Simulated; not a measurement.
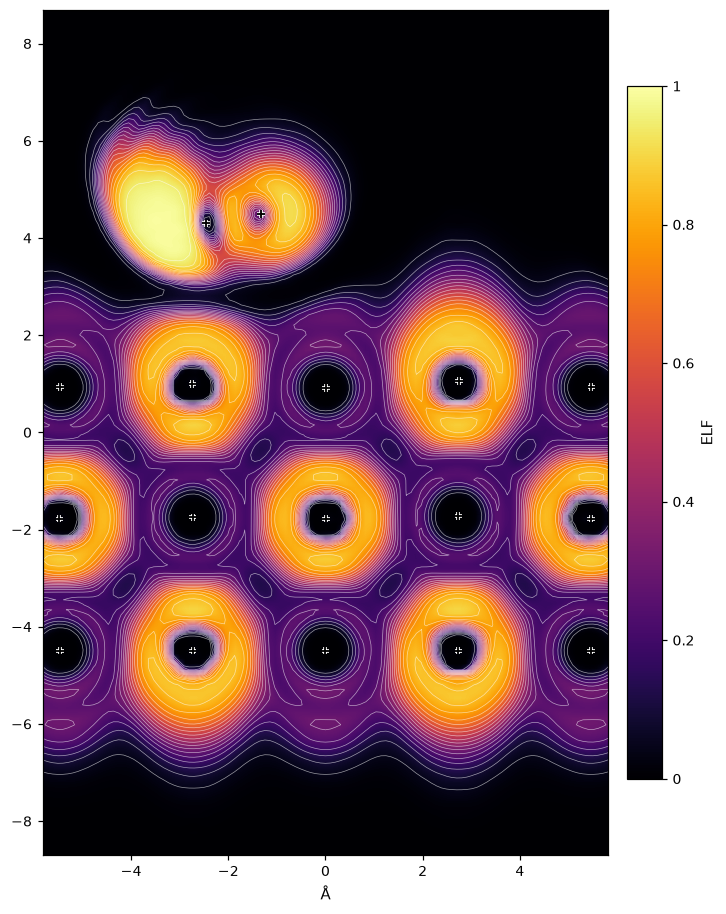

The electron localisation function on a plane through atoms (crosses mark nuclei in the plane).

The calculation used DFT PBE+D3(BJ), scalar-relativistic, plane waves, PAW.

Candidates:
A. InP (slab), a = 7.73 Å, b = 7.73 Å, c = 21.47 Å, α = 90.00°, β = 90.00°, γ = 90.00°. 
B. NbN (slab), a = 6.20 Å, b = 6.20 Å, c = 22.33 Å, α = 90.00°, β = 90.00°, γ = 120.00°. Relaxed with some atoms or directions held in place (force components of up to 1.2 eV/Å remain).
C. In$_{12}$P$_{12}$CO (slab), a = 7.73 Å, b = 7.73 Å, c = 24.62 Å, α = 90.00°, β = 90.00°, γ = 90.00°. 

Which system is this?

Answer. Candidate C: In$_{12}$P$_{12}$CO on the (110) plane of the calculation cell, a cut from vacuum to vacuum, which holds In, P, C and O. C–O (1.14 Å): the ELF peaks at about 0.85 between the atoms. In–P (2.69 Å): the ELF peaks at about 0.85 in the valence shell of P, 0.8 Å from its nucleus, and is about 0.45 at the midpoint.

Run times: 3 timed runs behind this (PBE+D3(BJ) relaxation; inputs of 24 to 26 atoms) took 69 s to 11 min of wall time each, on 4 threads of various AMD EPYC, Arm Neoverse and Intel Xeon processors. The hosts were shared, so the times are rough. The program was a development build.
